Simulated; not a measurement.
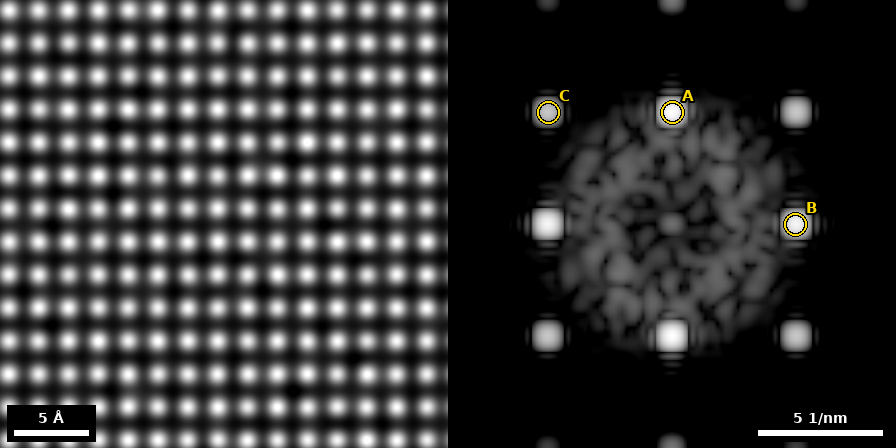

Z-contrast image of a crystal. The image is simulated as a sum over atoms of Z^1.7, blurred by a 1.17 Å probe (no channelling). The speckle of an amorphous layer was added.

The right panel is the modulus of the image's Fourier transform on a logarithmic scale.

### Which lattice spacings do the marked spots stand for, and what angle do A and B enclose?

A: 2.2 Å, B: 2.0 Å, C: 1.5 Å; A and B enclose about 90°.

The crystal is Ga (I4/mmm, No. 139) along [110]; the spots are (0 0 -2), (1 -1 0) and (-1 1 -2). Structure: the geometry relaxed with DFT PBEsol, scalar-relativistic, plane waves, PAW.

The PBEsol cell relaxation behind this took 3.3 min of wall time on one thread (processor not recorded). The program was a development build.
